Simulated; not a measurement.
System: a (100) slab cut from AlGaP₂ (P-4m2), unrelaxed, of composition Al₂Ga₃P₅ (not the bulk's), ended by GaP planes, 10 atoms in the cell.

```cif
data_structure
_symmetry_space_group_name_H-M 'P 1'
_symmetry_Int_Tables_number 1
_cell_length_a 3.8591
_cell_length_b 5.4523
_cell_length_c 22.7182
_cell_angle_alpha 90.000
_cell_angle_beta 90.000
_cell_angle_gamma 90.000
_cell_volume 478.01
loop_
_atom_site_label
_atom_site_type_symbol
_atom_site_fract_x
_atom_site_fract_y
_atom_site_fract_z
_atom_site_occupancy
Ga1 Ga 0.00000 0.00000 0.33013 1
P1 P 0.50000 0.75032 0.33013 1
Al1 Al 0.50000 0.50000 0.41507 1
P2 P 0.00000 0.24968 0.41507 1
Ga2 Ga 0.00000 0.00000 0.50000 1
P3 P 0.50000 0.75032 0.50000 1
Al2 Al 0.50000 0.50000 0.58493 1
P4 P 0.00000 0.24968 0.58493 1
Ga3 Ga 0.00000 0.00000 0.66987 1
P5 P 0.50000 0.75032 0.66987 1
```

Method: DFT PBEsol, scalar-relativistic, plane waves, PAW, no spin polarisation, 7×5×1 k mesh, 420 eV cutoff.

What does the potential across the slab give for the band edges against vacuum?

From the vacuum level at the right face the ionisation potential is 5.02 eV and the electron affinity 4.71 eV; the left face gives the same. The slab's gap, their difference before rounding, is 0.31 eV. The two vacuum levels agree, so the slab has no net dipole along its normal. The outermost atoms are 7.7 Å apart, which leaves 15.0 Å of vacuum in a cell 22.7 Å high.

The atoms aren't at rest in this cell (largest force 2.1 eV/Å), so the relaxed material can differ.

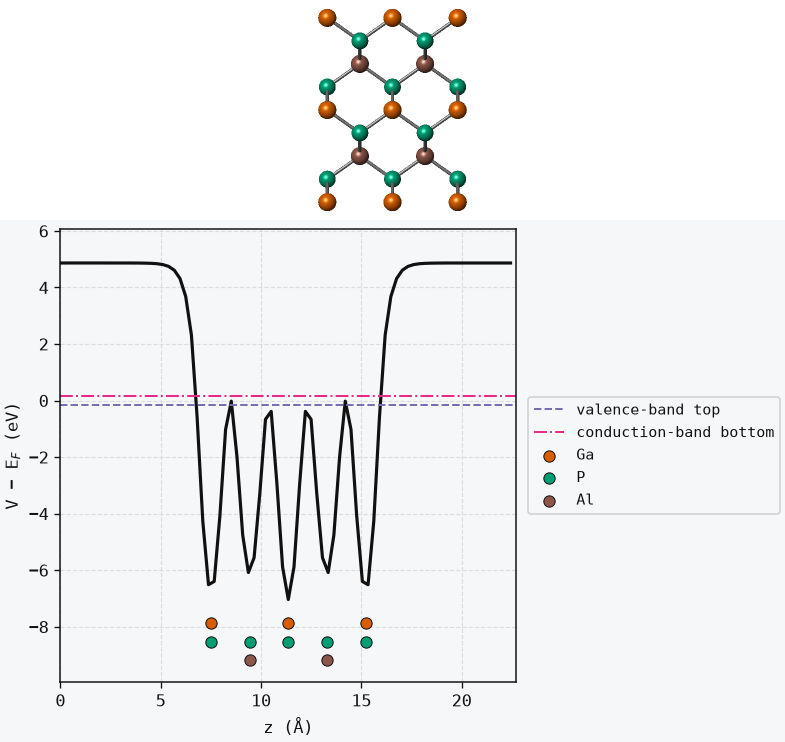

Plane-averaged electrostatic potential energy of an electron across the slab; circles at the bottom mark the heights of the atoms. The structure is drawn too.

Timing: the PBEsol single point behind this (10 atoms in its input) took 41 s on one thread of Arm Neoverse V2, with a peak memory of 0.62 GiB. Launch command: `dft run input.yaml --threads 1 --pin off --max-ram 2560MiB --backend cpu --events-out ev --progress --plain --runs-dir out`. The host was shared, and the program was a development build.
